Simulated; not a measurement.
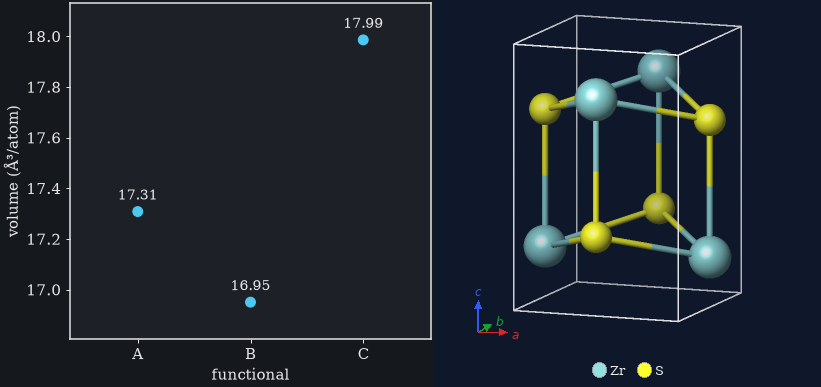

The picture above shows the volume by functional for ZrS, space group P4/nmm (No. 129). The labels are replaced by letters. In alphabetical order the cases are: LDA; PBE; PBE+D3(BJ). The conventional cell is drawn beside the plot.

The cell holds 4 atoms.

How it was computed, with an electronic-structure code: volume and cell lengths of one structure relaxed by several density functionals; plane waves with PAW datasets, Γ-centred k mesh. All runs: no spin polarisation.

```csv
setting,value
occupations,Gaussian
smearing width,0.1 eV
```

The space group named is that of the starting cell.

> Which letter stands for which functional?

A: PBE+D3(BJ) (17.3 Å³/atom); B: LDA (17.0 Å³/atom); C: PBE (18.0 Å³/atom).

Cost: 3 of the runs behind this (inputs of 4 atoms) took 23 to 79 s of wall time each, on one thread (processor not recorded). The program was a development build.
